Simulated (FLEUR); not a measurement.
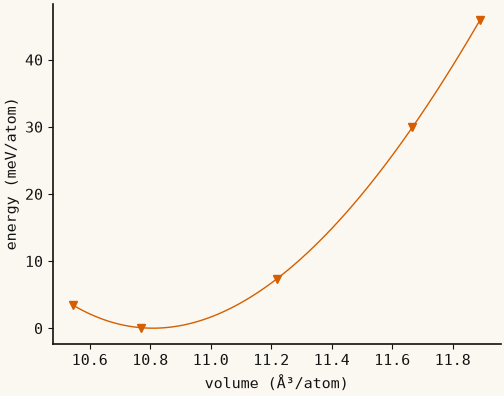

The picture above shows the energy against volume.

Computed with FLEUR MaX-R8.1 (later development tree): all-electron LAPW DFT, no spin polarisation; energies at scaled volumes of the given cell, shape and fractions fixed, counted from the fit's minimum, third-order Birch-Murnaghan fit. Level: PBEsol.

For which of these solids was it computed?
A. CuO, P4/mmm (No. 123)
B. TiAl, P-6m2 (No. 187)
C. KTaO₃, Pm-3m (No. 221)

A, CuO: energy from 0.06 meV/atom to 45.97 meV/atom, V0 10.81 Å³/atom, B0 163 GPa. The others give: KTaO₃, energy from 0.00 meV/atom to 29.81 meV/atom, V0 12.66 Å³/atom, B0 201 GPa; TiAl, energy from 0.25 meV/atom to 38.92 meV/atom, V0 16.21 Å³/atom, B0 112 GPa.

For CuO, limits of the calculation: the atomic fractions, and in a volume scan the shape, are frozen while scaling, which makes layered, chain and framework solids too stiff.

For TiAl, limits of the calculation: the atomic fractions, and in a volume scan the shape, are frozen while scaling, which makes layered, chain and framework solids too stiff.
